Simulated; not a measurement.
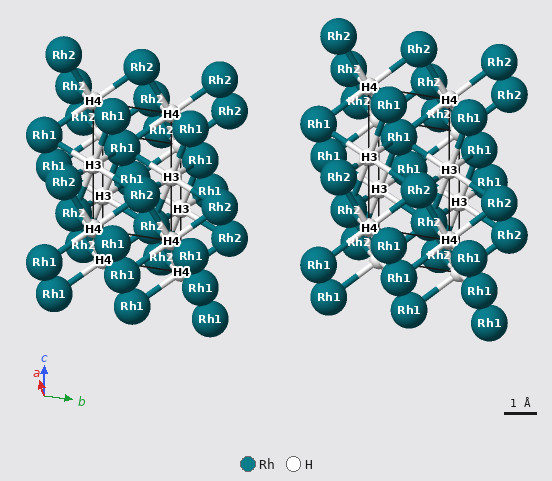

Two geometries of solid HRh (set up in P6_3/mmc) (coarse preliminary run), drawn at one scale. One is the start of a relaxation, the other its converged end. Style: ball-and-stick. Shown: the cell of the calculation, from a free direction.

Method: DFT PBE, scalar-relativistic, plane waves, PAW. (plane-wave cutoff 420 eV; k-point mesh 12 × 12 × 4; occupations gaussian; smearing width 0.1 eV; no spin polarisation; cell and atoms relaxed; force threshold 0.05 eV/Å; at most 60 steps)

Q: Which one is relaxed?

A: The right one is the relaxed one. Case: 2 H put on empty site 1 of 1 host cells, relaxed. No atom moves by more than 0.005 Å relative to the cell. Cell: a = b 2.721 → 2.802 Å (+3.0 %), c 4.396 → 4.861 Å (+10.6 %). Volume +17.2 %. Near-neighbour distances that change, for instance: Rh1–Rh2 2.702 → 2.920 Å, Rh1–H3 1.917 → 2.023 Å, Rh1–Rh1 2.721 → 2.802 Å. Bond angles that change, for instance: H3–Rh1–H4 69.9° → 73.8°, Rh1–H3–Rh2 89.6° → 92.3°, H3–Rh1–H3 90.4° → 87.7°. The space group stays P6_3/mmc (No. 194). After 5 accepted moves (7 points after the start) the energy has fallen by 189 meV per atom. All forces vanish by symmetry, so only the cell relaxes. Pressure: 53.58 GPa at the start and 0.04 GPa at the end. The SCF was repeated twice at an unchanged geometry on a basis and grid sized afresh for the cell, which shifted the energy by 3.5 meV per atom at most. Cost: 9.1 s on 2 threads of Arm Neoverse V1, with other jobs on the host, peak memory 0.33 GiB.
